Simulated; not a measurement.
# Geometry relaxation of Zr15SnO32 (part 3 of 3)

Zr15SnO32 (defect cell, 48 atoms in the cell); DFT PBE, scalar-relativistic, plane waves, PAW, spin-polarised; cutoff 420 eV, 2×2×1 k-mesh, Gaussian smearing of 0.05 eV, collinear spins. The structure derives from a Materials Project entry.

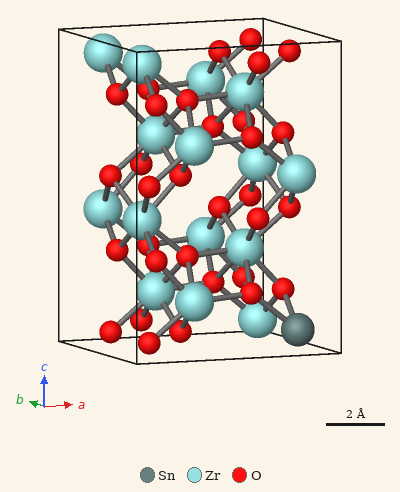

The geometry at step 3 of the log (ball-and-stick view of the cell of the calculation, seen slightly off an axis).

Output, continued
```
--- Löwdin populations: 48 sites ---
  site symbol       q [e]    m [muB]
     0     Sn     12.3369    -0.0000
     1     Zr     10.5597    -0.0000
     2     Zr     10.5380     0.0000
     3     Zr     10.5589     0.0000
     4     Zr     10.5531     0.0000
     5     Zr     10.5576    -0.0000
     6     Zr     10.5554     0.0000
     7     Zr     10.5574    -0.0000
     8     Zr     10.5476     0.0000
     9     Zr     10.5482    -0.0000
    10     Zr     10.5476    -0.0000
    11     Zr     10.5482    -0.0000
    12     Zr     10.5571     0.0000
    13     Zr     10.5521    -0.0000
    14     Zr     10.5572     0.0000
    15     Zr     10.5521     0.0000
    16      O      6.7284    -0.0000
    17      O      6.6853     0.0000
    18      O      6.6844    -0.0000
    19      O      6.6863     0.0000
    20      O      6.6504    -0.0000
    21      O      6.6528     0.0000
    22      O      6.6505    -0.0000
    23      O      6.6528     0.0000
    24      O      6.7034    -0.0000
    25      O      6.6515     0.0000
    26      O      6.7034    -0.0000
    27      O      6.6516     0.0000
    28      O      6.7207     0.0000
    29      O      6.6836     0.0000
    30      O      6.6854    -0.0000
    31      O      6.6853    -0.0000
    32      O      6.6828    -0.0000
    33      O      6.6856    -0.0000
    34      O      6.6828     0.0000
    35      O      6.6855    -0.0000
    36      O      6.6494    -0.0000
    37      O      6.6508    -0.0000
    38      O      6.6539    -0.0000
    39      O      6.6487    -0.0000
    40      O      6.6487     0.0000
    41      O      6.7170     0.0000
    42      O      6.6523     0.0000
    43      O      6.6466     0.0000
    44      O      6.6858    -0.0000
    45      O      6.7106     0.0000
    46      O      6.6857    -0.0000
    47      O      6.7106     0.0000
  spilling = 0.004404 (of n_electrons = 386.000000)
settings of this run that can trade accuracy for cost: output.eigenvalues: false. Do not mix this run's numbers with those of runs without the same settings; the input reference describes each key
```

Trajectory as extended XYZ (Å, eV, eV/Å), 5 frames, from step=1 to step=5
```
48
Lattice="7.6661 0.0000 0.0000 0.0000 6.8956 0.0000 0.0000 0.0000 10.8517" Properties=species:S:1:pos:R:3:forces:R:3 step=1 energy=-87017.57584
Sn    6.3932    0.8677    0.7575   -0.1369  -0.2390   0.2716
Zr    6.3662    0.8619    6.2069   -0.0513   0.0045  -0.0930
Zr    6.3662    4.3097    0.7811   -0.1790  -0.0969  -0.0453
Zr    6.3662    4.3097    6.2069   -0.0623  -0.0053  -0.0707
Zr    2.5331    0.8619    1.9318    0.0218  -0.0087   0.1561
Zr    2.5331    0.8619    7.3577   -0.0741   0.0043   0.0090
Zr    2.5331    4.3097    1.9318   -0.0314  -0.0006   0.0608
Zr    2.5331    4.3097    7.3577   -0.0406  -0.0043  -0.0043
Zr    5.1330    2.5858    3.4940   -0.3450  -0.2638   0.2769
Zr    5.1330    2.5858    8.9198    0.0058   0.0618  -0.2181
Zr    5.1330    6.0336    3.4940   -0.2810   0.1947   0.1555
Zr    5.1330    6.0336    8.9198   -0.0579  -0.0775  -0.2747
Zr    1.2999    2.5858    4.6448    0.0593  -0.0615  -0.0001
Zr    1.2999    2.5858   10.0706    0.4628   0.0852  -0.0969
Zr    1.2999    6.0336    4.6448    0.0765   0.0593   0.0087
Zr    1.2999    6.0336   10.0706    0.2288  -0.0984  -0.0884
O     0.8411    0.8486    0.5581   -0.1586   0.0497   0.3513
O     0.8431    0.8619    6.0143   -0.0295  -0.0016   0.0411
O     0.8431    4.3097    0.5884   -0.0984   0.0615   0.1261
O     0.8431    4.3097    6.0143   -0.0283   0.0019   0.0353
O     2.7340    2.5858    0.7105   -0.0322  -0.0186  -0.0756
O     2.7340    2.5858    6.1364    0.0529   0.0006  -0.0339
O     2.7340    6.0336    0.7105   -0.0053  -0.0297  -0.1393
O     2.7340    6.0336    6.1364    0.0549  -0.0009  -0.0341
O     6.5486    2.5105    2.0175    0.3057   0.4915  -0.3807
O     6.5671    2.5858    7.4282    0.0342  -0.0057   0.1193
O     6.5337    6.0520    1.9829    0.3053   0.1052  -0.0131
O     6.5671    6.0336    7.4282    0.0584   0.0049   0.0959
O     4.6280    0.8586    2.1475    0.3381  -0.0314  -0.3306
O     4.6762    0.8619    7.5503   -0.0379   0.0144   0.0099
O     4.6762    4.3097    2.1245    0.2933  -0.1285  -0.0475
O     4.6762    4.3097    7.5503   -0.0348  -0.0169  -0.0335
O     2.9899    2.5858    3.3013   -0.0687   0.1114   0.0865
O     2.9899    2.5858    8.7272    0.1381   0.0118  -0.0267
O     2.9899    6.0336    3.3013   -0.0538  -0.1293   0.0991
O     2.9899    6.0336    8.7272    0.0558  -0.0067   0.0399
O     1.0990    0.8619    3.4234   -0.0597  -0.0168  -0.0067
O     1.0990    0.8619    8.8493   -0.0014  -0.0435  -0.1390
O     1.0990    4.3097    3.4234   -0.1417   0.0028  -0.1100
O     1.0990    4.3097    8.8493   -0.1093   0.0292  -0.0542
O     4.9321    0.8619    4.7153   -0.0051  -0.0080   0.0861
O     4.9215    0.8614   10.1186    0.1677   0.1959   0.3770
O     4.9321    4.3097    4.7153   -0.0299   0.0232   0.0705
O     4.9321    4.3097   10.1412    0.1921  -0.1471   0.1534
O     6.8230    2.5858    4.8374    0.0531   0.0331   0.0076
O     6.8720    2.5854   10.2683   -0.8395   0.0547  -0.1267
O     6.8230    6.0336    4.8374    0.0473  -0.0159  -0.0495
O     6.8132    6.0421   10.2752    0.0411  -0.1450  -0.1454
48
Lattice="7.6661 0.0000 0.0000 0.0000 6.8956 0.0000 0.0000 0.0000 10.8517" Properties=species:S:1:pos:R:3:forces:R:3 step=2 energy=-87017.63201
Sn    6.4128    0.8630    0.7832   -0.0908   0.0575  -0.0574
Zr    6.3608    0.8595    6.2047    0.0768  -0.0007   0.0566
Zr    6.3659    4.3294    0.7771   -0.1018  -0.3499  -0.0444
Zr    6.3557    4.3095    6.2020   -0.0642  -0.0084  -0.0378
Zr    2.5515    0.8542    1.9510   -0.2845   0.0564  -0.2139
Zr    2.5259    0.8619    7.3509   -0.0663   0.0116   0.0241
Zr    2.5375    4.3045    1.9355   -0.1427  -0.0405  -0.0723
Zr    2.5205    4.3117    7.3541    0.0086  -0.0132   0.0088
Zr    5.1274    2.5658    3.4988    0.0744   0.2715   0.0030
Zr    5.1208    2.5875    8.8971    0.2092   0.0108   0.3033
Zr    5.1256    6.0379    3.4988    0.0765  -0.2420   0.0586
Zr    5.1372    6.0393    8.9112    0.0542  -0.0174   0.0954
Zr    1.2954    2.5841    4.6441   -0.0348   0.0127  -0.0291
Zr    1.2881    2.5901   10.0678    0.1037   0.0598   0.0347
Zr    1.2969    6.0283    4.6452   -0.0595  -0.0087  -0.0362
Zr    1.3169    6.0366   10.0698   -0.0454  -0.1069   0.0237
O     0.8499    0.8515    0.5938   -0.1231   0.0160  -0.0291
O     0.8352    0.8590    6.0132    0.0459   0.0089   0.0240
O     0.8397    4.3200    0.5991    0.1032  -0.0311  -0.0861
O     0.8311    4.3073    6.0141    0.0932   0.0162  -0.0090
O     2.7226    2.5765    0.7106    0.0258   0.0596  -0.0087
O     2.7350    2.5878    6.1307   -0.0255  -0.0166  -0.0163
O     2.7476    6.0299    0.7098    0.0270   0.0041  -0.0017
O     2.7378    6.0326    6.1299   -0.0481  -0.0049  -0.0050
O     6.5629    2.5527    2.0036    0.0738   0.0230  -0.0127
O     6.5713    2.5855    7.4271   -0.0320  -0.0132  -0.0097
O     6.5740    6.0551    2.0122   -0.0063   0.1249  -0.0534
O     6.5780    6.0322    7.4291   -0.0613   0.0383  -0.0011
O     4.6560    0.8497    2.1232    0.0478   0.0208   0.1337
O     4.6669    0.8609    7.5421    0.0396  -0.0016   0.0551
O     4.6954    4.2957    2.1305   -0.0550   0.1161  -0.0289
O     4.6631    4.3159    7.5390    0.0682  -0.0220  -0.0476
O     2.9859    2.5925    3.3139    0.0859  -0.0650  -0.0633
O     2.9833    2.5881    8.7199   -0.0272   0.0263   0.0302
O     2.9867    6.0127    3.3156    0.0666   0.0726  -0.0689
O     2.9980    6.0349    8.7218   -0.0973  -0.0060   0.0643
O     1.0965    0.8566    3.4252    0.0829   0.0023   0.0252
O     1.0941    0.8609    8.8410    0.0218   0.0101   0.0628
O     1.0791    4.3066    3.4105    0.0542  -0.0202   0.0390
O     1.0801    4.3167    8.8429    0.0689  -0.0101   0.0381
O     4.9150    0.8542    4.7306   -0.0302   0.0162  -0.1136
O     4.9545    0.8761   10.1395   -0.1228  -0.1394  -0.0421
O     4.9198    4.3037    4.7133    0.0500   0.0077   0.0722
O     4.9502    4.3049   10.1325   -0.0989   0.1661  -0.0240
O     6.8210    2.5849    4.8379   -0.0839  -0.0683  -0.0384
O     6.8214    2.5902   10.2629    0.1752   0.0391  -0.0519
O     6.8217    6.0312    4.8325   -0.0868   0.0218   0.0258
O     6.8272    6.0438   10.2601    0.0543  -0.0842   0.0230
48
Lattice="7.6661 0.0000 0.0000 0.0000 6.8956 0.0000 0.0000 0.0000 10.8517" Properties=species:S:1:pos:R:3:forces:R:3 step=3 energy=-87017.65811
Sn    6.4015    0.8598    0.7867   -0.1132   0.0058   0.0706
Zr    6.3592    0.8601    6.2058   -0.0691   0.0100  -0.0127
Zr    6.3582    4.3097    0.7750   -0.0446   0.0346   0.0007
Zr    6.3551    4.3080    6.2066    0.0751  -0.0126   0.0000
Zr    2.5313    0.8589    1.9346    0.1214   0.0028   0.0720
Zr    2.5259    0.8609    7.3568    0.0243   0.0147   0.0308
Zr    2.5272    4.3063    1.9247    0.0776   0.0130   0.0673
Zr    2.5347    4.3085    7.3517   -0.0391  -0.0126   0.0054
Zr    5.1300    2.5788    3.4964   -0.0776  -0.1124   0.0475
Zr    5.1423    2.5842    8.9184   -0.1250   0.0018  -0.1002
Zr    5.1262    6.0284    3.4983   -0.0538   0.1769   0.0260
Zr    5.1413    6.0362    8.9192   -0.0986   0.0147  -0.0960
Zr    1.2956    2.5853    4.6422    0.0790  -0.0489   0.0866
Zr    1.2962    2.5911   10.0661    0.2043  -0.0013  -0.0943
Zr    1.2910    6.0291    4.6417    0.0932   0.0480   0.0766
Zr    1.3004    6.0252   10.0654    0.1530   0.0221  -0.0702
O     0.8324    0.8604    0.5898   -0.0642   0.0037  -0.0041
O     0.8348    0.8624    6.0205   -0.0060  -0.0175  -0.0469
O     0.8482    4.3103    0.5800   -0.0447  -0.0057   0.0854
O     0.8408    4.3053    6.0085   -0.0475   0.0141  -0.0042
O     2.7315    2.5780    0.7048   -0.0002   0.0406  -0.0024
O     2.7365    2.5813    6.1313   -0.0145   0.0212  -0.0247
O     2.7354    6.0362    0.7037   -0.0144  -0.0208   0.0006
O     2.7305    6.0352    6.1307    0.0060  -0.0193  -0.0268
O     6.5700    2.5574    1.9995    0.0481   0.0634  -0.0146
O     6.5754    2.5822    7.4308   -0.0106   0.0297   0.0180
O     6.5725    6.0642    2.0059    0.0314  -0.1119  -0.0130
O     6.5733    6.0353    7.4322    0.0173  -0.0374   0.0104
O     4.6556    0.8621    2.1327    0.0326  -0.0281  -0.0659
O     4.6718    0.8615    7.5564    0.0288   0.0089   0.0129
O     4.6921    4.3123    2.1295   -0.0072  -0.0377  -0.0577
O     4.6734    4.3098    7.5380    0.0345  -0.0076   0.0465
O     2.9934    2.5892    3.3050   -0.0905   0.0519  -0.0310
O     2.9935    2.5888    8.7288   -0.0059   0.0048  -0.0032
O     2.9890    6.0248    3.3042   -0.0648  -0.0472  -0.0168
O     2.9940    6.0318    8.7280   -0.0098  -0.0167  -0.0106
O     1.1006    0.8599    3.4285   -0.0331  -0.0040  -0.0281
O     1.0983    0.8618    8.8483   -0.0353  -0.0071   0.0219
O     1.0907    4.3055    3.4130   -0.0760   0.0151  -0.0590
O     1.0905    4.3097    8.8349   -0.0324   0.0001   0.0281
O     4.9105    0.8578    4.7209    0.0662   0.0084   0.0247
O     4.9483    0.8629   10.1447    0.0034   0.0126   0.0533
O     4.9238    4.3039    4.7207   -0.0244   0.0146   0.0171
O     4.9330    4.3136   10.1380    0.0060  -0.0442   0.0662
O     6.8161    2.5770    4.8359    0.0322   0.0495  -0.0060
O     6.8282    2.5975   10.2591   -0.0096   0.0273  -0.0096
O     6.8120    6.0358    4.8419    0.0704  -0.0518  -0.0403
O     6.8278    6.0290   10.2633    0.0074  -0.0655  -0.0295
48
Lattice="7.6661 0.0000 0.0000 0.0000 6.8956 0.0000 0.0000 0.0000 10.8517" Properties=species:S:1:pos:R:3:forces:R:3 step=4 energy=-87017.66594
Sn    6.3914    0.8604    0.7862    0.0956  -0.0018   0.0634
Zr    6.3629    0.8605    6.2065   -0.0042   0.0025   0.0124
Zr    6.3533    4.3082    0.7723   -0.0094   0.0037  -0.0216
Zr    6.3613    4.3085    6.2039    0.0000   0.0007   0.0004
Zr    2.5314    0.8607    1.9366   -0.0002  -0.0035  -0.0265
Zr    2.5290    0.8609    7.3585   -0.0132  -0.0020   0.0304
Zr    2.5243    4.3086    1.9303    0.0065   0.0009  -0.0061
Zr    2.5332    4.3084    7.3530   -0.0053   0.0015   0.0226
Zr    5.1268    2.5816    3.4988   -0.0020   0.0021  -0.0481
Zr    5.1404    2.5849    8.9156   -0.0126   0.0139   0.0312
Zr    5.1270    6.0354    3.4991   -0.0099  -0.0029  -0.0470
Zr    5.1399    6.0320    8.9158   -0.0057  -0.0065   0.0291
Zr    1.2981    2.5855    4.6454    0.0019   0.0017  -0.0418
Zr    1.3054    2.5910   10.0655   -0.0078   0.0085   0.0303
Zr    1.2980    6.0318    4.6453    0.0028  -0.0057  -0.0409
Zr    1.3053    6.0254   10.0653   -0.0010  -0.0024   0.0338
O     0.8275    0.8605    0.5869   -0.0420  -0.0011   0.0213
O     0.8388    0.8610    6.0159   -0.0002  -0.0019   0.0194
O     0.8464    4.3087    0.5860    0.0079   0.0012   0.0100
O     0.8421    4.3082    6.0109    0.0051   0.0031   0.0080
O     2.7327    2.5793    0.7067    0.0052  -0.0021  -0.0078
O     2.7378    2.5827    6.1320    0.0112   0.0007  -0.0010
O     2.7341    6.0377    0.7059   -0.0064   0.0016  -0.0060
O     2.7377    6.0344    6.1318    0.0084   0.0000  -0.0018
O     6.5672    2.5609    1.9993    0.0010  -0.0188   0.0240
O     6.5761    2.5838    7.4294    0.0015  -0.0071  -0.0215
O     6.5670    6.0555    2.0002    0.0055   0.0171   0.0163
O     6.5763    6.0333    7.4296   -0.0014   0.0048  -0.0196
O     4.6550    0.8600    2.1300   -0.0033   0.0058   0.0438
O     4.6756    0.8607    7.5599    0.0008   0.0014  -0.0089
O     4.6863    4.3077    2.1273    0.0006   0.0048   0.0248
O     4.6770    4.3087    7.5441    0.0087  -0.0012  -0.0118
O     2.9857    2.5934    3.3037    0.0027   0.0018   0.0223
O     2.9937    2.5873    8.7277    0.0031  -0.0071  -0.0273
O     2.9854    6.0233    3.3031    0.0079  -0.0015   0.0271
O     2.9941    6.0299    8.7274   -0.0047   0.0059  -0.0247
O     1.0980    0.8605    3.4269    0.0030   0.0026   0.0012
O     1.0991    0.8607    8.8488    0.0088  -0.0011  -0.0364
O     1.0805    4.3086    3.4121    0.0085  -0.0002   0.0181
O     1.0911    4.3085    8.8371    0.0083  -0.0003  -0.0113
O     4.9203    0.8609    4.7219   -0.0184  -0.0026   0.0148
O     4.9490    0.8612   10.1521   -0.0681  -0.0035  -0.0784
O     4.9221    4.3086    4.7220   -0.0081  -0.0028   0.0149
O     4.9208    4.3089   10.1434    0.0131  -0.0054  -0.0115
O     6.8201    2.5838    4.8336   -0.0054   0.0049   0.0214
O     6.8274    2.5999   10.2552    0.0069   0.0156  -0.0291
O     6.8198    6.0335    4.8346    0.0000  -0.0060   0.0161
O     6.8273    6.0180   10.2557    0.0045  -0.0190  -0.0285
48
Lattice="7.6661 0.0000 0.0000 0.0000 6.8956 0.0000 0.0000 0.0000 10.8517" Properties=species:S:1:pos:R:3:forces:R:3 step=5 energy=-87017.66695
Sn    6.3958    0.8606    0.7881    0.0058   0.0001   0.0163
Zr    6.3611    0.8606    6.2069   -0.0045   0.0009   0.0065
Zr    6.3540    4.3085    0.7709   -0.0060   0.0011  -0.0037
Zr    6.3607    4.3085    6.2041   -0.0030   0.0001  -0.0041
Zr    2.5338    0.8606    1.9358   -0.0064  -0.0002   0.0156
Zr    2.5265    0.8608    7.3589    0.0072  -0.0006  -0.0149
Zr    2.5263    4.3085    1.9302    0.0007  -0.0001   0.0261
Zr    2.5319    4.3085    7.3527    0.0066   0.0003  -0.0190
Zr    5.1277    2.5816    3.4981    0.0006   0.0002   0.0304
Zr    5.1385    2.5849    8.9160   -0.0019   0.0032  -0.0281
Zr    5.1277    6.0354    3.4982    0.0004   0.0000   0.0291
Zr    5.1383    6.0320    8.9161    0.0008  -0.0015  -0.0293
Zr    1.2984    2.5852    4.6434   -0.0018   0.0027   0.0244
Zr    1.3045    2.5916   10.0666    0.0044   0.0003  -0.0241
Zr    1.2984    6.0319    4.6432   -0.0015  -0.0039   0.0264
Zr    1.3046    6.0251   10.0665    0.0040   0.0020  -0.0225
O     0.8256    0.8607    0.5902    0.0031  -0.0005  -0.0111
O     0.8379    0.8608    6.0165    0.0007  -0.0006  -0.0015
O     0.8473    4.3085    0.5878    0.0054   0.0003   0.0034
O     0.8422    4.3084    6.0108   -0.0005   0.0005   0.0008
O     2.7336    2.5786    0.7063    0.0113  -0.0002  -0.0023
O     2.7376    2.5826    6.1306   -0.0026   0.0008  -0.0012
O     2.7338    6.0382    0.7060    0.0092   0.0010  -0.0009
O     2.7376    6.0345    6.1305   -0.0034  -0.0011  -0.0008
O     6.5697    2.5599    2.0004   -0.0014   0.0062  -0.0028
O     6.5744    2.5833    7.4288   -0.0023  -0.0021   0.0050
O     6.5697    6.0571    2.0007   -0.0017  -0.0072  -0.0036
O     6.5744    6.0336    7.4289   -0.0030   0.0019   0.0055
O     4.6569    0.8608    2.1347   -0.0060  -0.0012  -0.0172
O     4.6739    0.8607    7.5585   -0.0015   0.0001   0.0133
O     4.6887    4.3085    2.1291   -0.0008  -0.0004  -0.0114
O     4.6763    4.3085    7.5433   -0.0026  -0.0002   0.0100
O     2.9872    2.5939    3.3049   -0.0011   0.0019  -0.0150
O     2.9921    2.5868    8.7251   -0.0021  -0.0015   0.0094
O     2.9871    6.0229    3.3048   -0.0001  -0.0008  -0.0147
O     2.9922    6.0302    8.7250   -0.0034   0.0012   0.0095
O     1.0995    0.8606    3.4255    0.0041   0.0008  -0.0072
O     1.0976    0.8607    8.8487    0.0005  -0.0004   0.0114
O     1.0826    4.3085    3.4125    0.0029   0.0001  -0.0099
O     1.0911    4.3085    8.8376    0.0008  -0.0007   0.0151
O     4.9179    0.8607    4.7236    0.0008  -0.0001  -0.0080
O     4.9479    0.8607   10.1492   -0.0129   0.0001   0.0082
O     4.9206    4.3085    4.7235    0.0015   0.0002  -0.0099
O     4.9209    4.3086   10.1427    0.0006  -0.0023   0.0144
O     6.8193    2.5841    4.8355    0.0026   0.0009  -0.0126
O     6.8284    2.6015   10.2530   -0.0037   0.0046   0.0045
O     6.8192    6.0329    4.8357    0.0031  -0.0012  -0.0133
O     6.8284    6.0155   10.2532   -0.0031  -0.0043   0.0038
```

The run behind this (48 atoms in its input) took 2.1 min on 4 threads of Arm Neoverse V2, with a peak memory of 3 GiB. Launch command: `dft run input.yaml --threads 4 --pin off --max-ram 10240MiB --backend cpu --events-out ev --progress --plain --runs-dir out`. The host was shared, and the program was a development build.
